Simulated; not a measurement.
Single-point calculation, with input and output: BN

BN (slab, 2 atoms in the cell), computed with DFT PBE+D3(BJ), scalar-relativistic, plane waves, PAW, no spin polarisation.

The structure derives from an entry of the Crystallography Open Database. Figures and captions count atoms from 1; the log counts them from 0 in places.

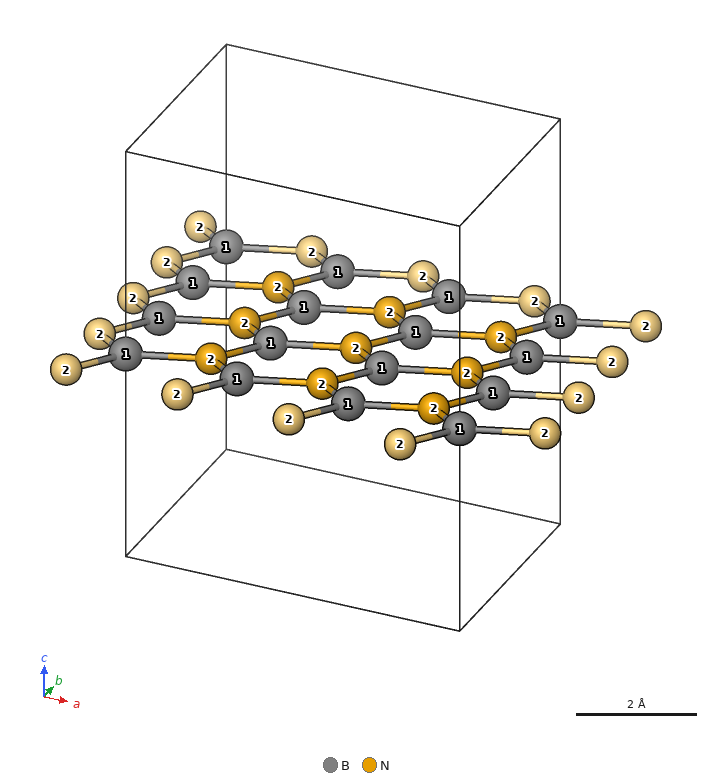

Figure 1. The input geometry (ball-and-stick view of the 3 × 3 repeat of the cell, with the vacuum cut short, seen slightly off an axis; neighbours outside the cell are drawn fainter; atoms are numbered from 1 in the order of the input). Near neighbours in the crystal (not all of them lie inside the picture): B has 3 N at 1.47 Å; N has 3 B at 1.47 Å.

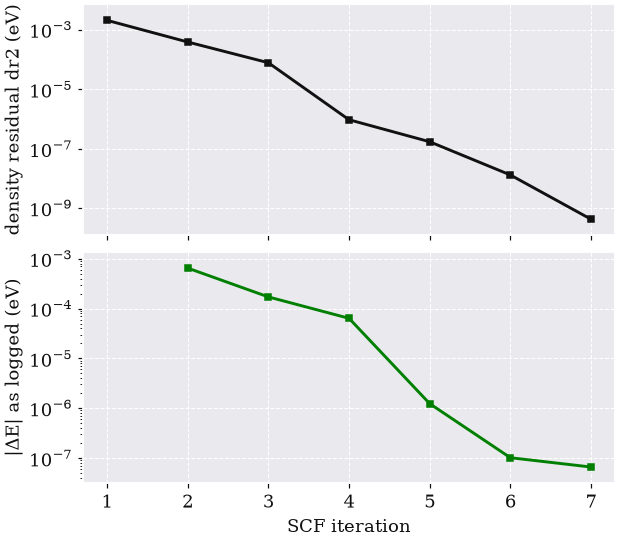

Figure 2. Convergence of the self-consistent field: density residual dr2 and size of the energy change against the SCF iteration. The residual falls at every step.

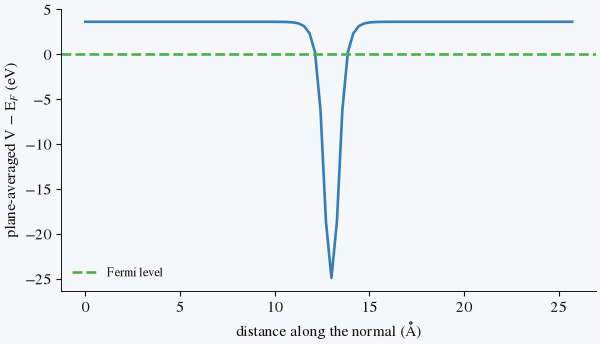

Figure 3. Plane average of the electrostatic potential energy of an electron across the cell, from the Fermi level. The vacuum level lies 3.59 eV above the Fermi level.

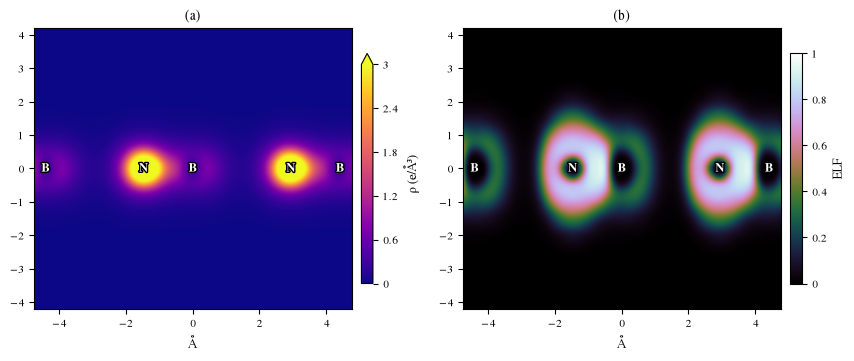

Figure 4. (a) valence charge density (pseudo); (b) ELF on the (110) plane of the calculation cell, a cut from vacuum to vacuum. The section cuts through B and N sites. The density dies away to nearly zero in the vacuum. The fields are those of the smooth PAW valence density.

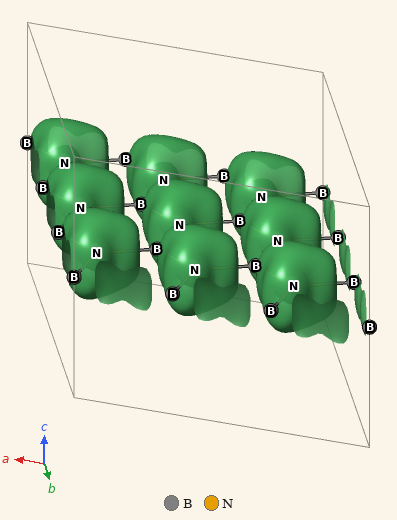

Figure 5. Isosurface of the electron localisation function at 0.65 (green), seen at an oblique angle. Only the valence region is drawn (cores and ρ < 0.01 e/Å³ removed). Sticks mark near contacts. Counts are for one cell; the picture repeats the cell along the surface.  Values along some short contacts: B–N (1.47 Å): the ELF peaks at about 0.95 between the atoms (a shared but strongly polarised pair).

These pictures come from the run below.

Input
```yaml
crystal:
  lattice:
    - [2.545, 0.0, 0.0]
    - [-1.2725, 2.2040346526, 0.0]
    - [0.0, 0.0, 26.0]
  atoms:
    - { symbol: B, position: [0.0, 0.0, 0.5] }
    - { symbol: "N", position: [0.6666666667, 0.3333333333, 0.5] }
  periodic: [true, true, false]
basis:
  ecutwfc: 420
kpoints:
  mp_grid: { grid: [12, 12, 1] }
hamiltonian:
  xc: pbe
  dispersion: d3bj
scf:
  occupations: { method: gaussian, width: 0.02 }
output:
  forces: true
  stress: true
  eigenvalues: true
  write_density: true
  write_potential: true
  elf: true
  volumetric_format: npy
```

Launch command:
```bash
dft run input.yaml --threads 1 --pin off --max-ram 3072MiB --backend cpu --events-out ev --progress --plain --runs-dir out
```

Log
```
Engine: dft, aarch64-unknown-linux-gnu
Pseudopotentials: kind: paw
Pseudopotential: B, paw, valence charge 3, recommended cutoff 420 eV (normal), B.paw
Pseudopotential: N, paw, valence charge 5, recommended cutoff 420 eV (normal), N.paw
Functional definition: PBE
  parameter kappa = 0.804
  parameter beta = 0.06672455060314922
  exchange = pbe_x(kappa = kappa, mu = beta*pi^2/3)
  correlation = pbe_c(beta = beta)
Crystal: 2 atoms, lattice volume = 145.841 Å³
Basis set: ecut = 420 eV, 2901 PW (Γ), exchange–correlation on 36×36×360 points (8 copies of the dense FFT grid, shifted against one another)
Bands: 8, of which v1, the nominal top of the filled ones, is band 4 counted from 1 (3 counted from 0)
Symmetry: 12 space group operations
Space group: P-6m2 (ITA 187), of the structure as read, at distance tolerance 5.3e-5 Å
k-points: 19 of 144 (time reversal used)
Non-local potential: B, projectors of the file, l = 0: 2, l = 1: 2, l = 2: 1
Non-local potential: N, projectors of the file, l = 0: 2, l = 1: 2, l = 2: 1
PAW form: soft (Blöchl's): semilocal exchange-correlation on the pseudo side does not see the compensation charge
PAW one-centre angular grid: B, 110 points (default); XC on 64 Gauss nodes
PAW one-centre angular grid: N, 110 points (default); XC on 64 Gauss nodes
Initial density: superposition of atomic densities (neutral atoms: chi_scale 0, normalization atom), corrected by the library's trained network
Initial wavefunctions: pseudopotential atomic-orbital guess
Functional: x = pbe(κ = 0.804, μ = 0.2195149727645171), c = pbe(β = 0.06672455060314922)
SCF iter   1: F=—  HF=-542.556078 eV  |F-HF|=—  |Δ(HF+E_count)|=         —  Δρ=1.81e-3  dr2=2.05e-3  ethr=1.77e-3  ⟨swp⟩=8.8  Hψ=1555  notcnv=0
preconditioner: auto → none  [insulator: Δε(μ)=4.521 eV  Ē_g=15.536 eV  σ=0.020 eV  W_gap=1.00  n_scr=12 (ndim 8)  ℏωp=8.7 eV  f_vac=0.832  D(μ)=0.00/eV (n_scr^D=0)  ε∞_Penn≈1.3]
SCF iter   2: F=—  HF=-542.556727 eV  |F-HF|=—  |Δ(HF+E_count)|=   6.49e-4  Δρ=7.75e-4  dr2=3.83e-4  ethr=2.56e-5  ⟨swp⟩=4.3  Hψ=568  notcnv=0
SCF iter   3: F=—  HF=-542.556898 eV  |F-HF|=—  |Δ(HF+E_count)|=   1.71e-4  Δρ=3.59e-4  dr2=7.70e-5  ethr=4.78e-6  ⟨swp⟩=3.4  Hψ=341  notcnv=0
SCF iter   4: F=—  HF=-542.556962 eV  |F-HF|=—  |Δ(HF+E_count)|=   6.36e-5  Δρ=2.71e-5  dr2=9.33e-7  ethr=9.62e-7  ⟨swp⟩=3.9  Hψ=354  notcnv=0
SCF iter   5: F=—  HF=-542.556963 eV  |F-HF|=—  |Δ(HF+E_count)|=   1.23e-6  Δρ=1.28e-5  dr2=1.70e-7  ethr=1.17e-8  ⟨swp⟩=2.8  Hψ=344  notcnv=0
iter 6 met the thresholds in force, and the SCF goes on: an eigenvalue changes by 32.88 meV, over its tolerance of 10.00 meV (output.eigenvalues, Limitations)
SCF iter   6: F=-542.556963 eV  HF=-542.556963 eV  |F-HF|=6.19e-8  |Δ(HF+E_count)|=   1.01e-7  Δρ=3.84e-6  dr2=1.30e-8  ethr=1.25e-9  ⟨swp⟩=16.2  Hψ=1436  notcnv=0
SCF iter   7: F=-542.556963 eV  HF=-542.556963 eV  |F-HF|=8.90e-11  |Δ(HF+E_count)|=   6.57e-8  Δρ=7.17e-7  dr2=4.22e-10  ethr=1.62e-10  ⟨swp⟩=10.2  Hψ=1274  notcnv=0
SCF 1 converged in 7 iterations: F = -542.556963 eV  dr2 = 4.22e-10
  greatest PAW one-centre occupation: 0.792 electrons in one spin orbital (limit 2), on the N atom at site 1 (counted from 0), in its partial waves of l = 0
WARN: The output density's exchange-correlation potential varies sharply where the density is thin. Do not read a vacuum level from v_tot or v_xc, or from such a field of the output density. On a cell that repeats whose density bears no net charge and no dipole along the vacuum's axis use v_es (v_loc + v_h of the components); under efield.dipole_correction with no amplitude use v_es + v_field, which holds any external_charges[].barrier, or the levels of the report's work_function block, which leave it out; under a non-zero efield.amplitude the vacuum is tilted and has no level; on a cell that repeats and bears such a dipole with no correction it is tilted too, and efield.dipole_correction with no amplitude gives each side of its ramp a level where efield: is served; in a cell that repeats whose density bears a net charge (total_charge, or a fill off its count) it is curved and has none; of a slab under crystal.periodic whose density bears no net charge use v_es, which has a level on each side, short of where the two are joined; of another it falls or rises all the way out and has none; of a slab beside external_charges read slab_vacuum_level instead, which it has where they leave it neutral. The grid or the basis barely resolves most such structure, and the values can differ between equally converged runs; as a rule a tighter scf.convergence.dr2_threshold does not remove it. Where the density itself ripples (under the LDA too) a higher basis.ecutwfc lessens it. The files hold the spikes' plane waves up to the density's cutoff. Files: v_tot_of_output_density and the like, and their columns of v_z.tsv (output.write_potential); v_xc_of_output_density and the like, and their columns of v_comp_z.tsv (output.write_potential_components). Measured: with its Gaussian average of σ = 0.25 Å subtracted twice, the exchange-correlation potential is over 0.1 eV at 2 of the grid points where the equally averaged density (valence and model cores) is under 1e-3 e/Å³, and 0.155 eV at the most among them, at an averaged density of 2.2e-7 e/Å³. The input density's (outcome.potential() and, of a run that writes arrays, v_tot and v_xc) is over 0.1 eV, so measured, at 6 points of its own thin density, 0.164 eV at the most. See output.write_potential in the manual, Limitations
SCF converged after 7 iterations
an eigenvalue changed by more than its tolerance at an iteration that met the thresholds in force, so the SCF went on 1 time: the last check found none over its tolerance
Free energy (F): -542.556963 eV
Harris-Foulkes:  -542.556963 eV  (|F-HF|=8.90e-11)
Internal energy: -542.556963 eV  (E = F + TS)
E sigma→0 (E₀):  -542.556963 eV
Fermi energy:    -3.589522 eV
--- Per-component energies (eV) ---
  E_band       = -103.120281
  E_kinetic    = 180.815061
  E_local      = -6397.344684  (includes V_loc(G=0)·N_el)
  E_nonlocal   = 57.303346
  E_hartree    = 3096.051164
  E_xc         = -91.511472
  E_vxc        = -113.473093  (∫ρ·V_xc dr)
  E_paw        = -206.530237  (= ΣΔE_a)
  E_vpaw       = -22.523191  (= ΣTr[D̂ρ^β])
  E_aug_tail   = 0.000102  (compensation charges beyond the density's cutoff)
  E_ewald      = 2818.809435
  E_disp       = -0.149677  (pairwise vdW)
  E_smearing   = -0.000000  (= −TS)
  E_closure    = 0.000000  (closes the sum)
  Σ components = -542.556963   (vs F -542.556963, Δ=0.00e0)
--- Forces (eV/Å), atoms counted from 1 ---
  atom   1  B      0.00000000     0.00000000     0.00000000
  atom   2  N      0.00000000    -0.00000000     0.00000000
  max |Σ_I F_I| component: 2.22e-16 eV/Å
--- 2D stress c σ (N/m, compression-positive) ---
       -4.795490       0.000000       0.000000
        0.000000      -4.795490       0.000000
        0.000000       0.000000       0.000000
  P = ½ c Tr σ = -4.7955 N/m
--- Band table (eV; the first three rows and the last of 19) ---
  k-point 0: bands = ["-23.2548", "-10.8748", "-7.2647", "-7.2647", "-1.1455 (-1.1455°)", "-0.2441 (-0.2510°)", "0.3421", "0.5522"]
  k-point 1: bands = ["-23.1261", "-10.7023", "-7.8135", "-7.5102", "-0.9198 (-0.9198°)", "-0.0389 (-0.0454°)", "0.5584", "0.7616"]
  k-point 2: bands = ["-22.7474", "-10.1932", "-9.1915", "-8.1094", "-0.2742 (-0.2742°)", "0.5647 (0.5600°)", "1.2029", "1.3826"]
  k-point 18: bands = ["-19.7733", "-13.5131", "-12.9794", "-5.8714", "-1.3076", "6.3604", "7.0700", "8.4651"]
  ° read free of the cell's end (the report's vacuum.weakly_bound_levels)
```

Summary

- outcome: converged
- electrons treated: 8
- free energy: −542.5570 eV
- vacuum level above the Fermi level, top face: 3.59 eV
- vacuum level above the Fermi level, bottom face: 3.59 eV
- Fermi energy: −3.590 eV
- gap on the k-point mesh: 4.56 eV
- vacuum level above the Fermi level (upper face): 3.59 eV
- largest force (length of the vector): under 0.001 eV/Å
- hardware: 1 thread of Arm Neoverse V1, 24 GiB of memory available, shared host
- wall time: 4.8 s
- peak memory: 0.33 GiB

Notes

Warnings of the run: the exchange-correlation potential is rough where the density is thin.
